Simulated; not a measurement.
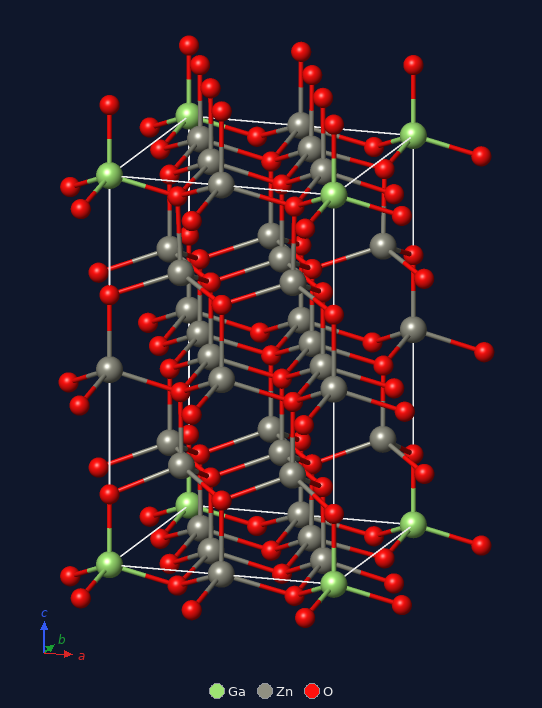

The structure above is drawn in ball-and-stick style and viewed slightly off an axis. Thin lines show the cell (the run's own, in a reduced setting), with boundary atoms drawn in all their periodic places. Some neighbours outside the box are added.

Sticks join Ga–O up to 2.44 Å, O–Zn up to 2.44 Å (cut-off distances).

The composition is Zn$_{23}$GaO$_{24}$.

> What is Ga bonded to?

Each Ga has four O in a tetrahedral arrangement.

> Which atoms are bonded to Zn?

Each Zn has four O in a tetrahedral arrangement.

> In how many dimensions do the bonds extend?

The bonds build a three-dimensional framework.

The model was built from a measured structure from the Crystallography Open Database, repeated into a supercell with a point defect put in. The atoms were relaxed in a fixed cell with DFT, PBE, plane-wave PAW, scalar-relativistic, frozen cores.

At this level of theory the cell isn't at rest (compressed, at 5 GPa), so its distances can differ from those at equilibrium, the more so the softer the solid.

Run time: the run behind this (48 atoms in its input) took 2.4 min of wall time on 4 threads of AMD EPYC 9R45 (Zen 5), with a peak memory of 4.9 GiB. Command: `dft run input.yaml --threads 4 --pin off --max-ram 8192MiB --backend cpu --events-out ev --progress --plain --runs-dir out`. The host was shared, so the time is rough. The program was a development build.
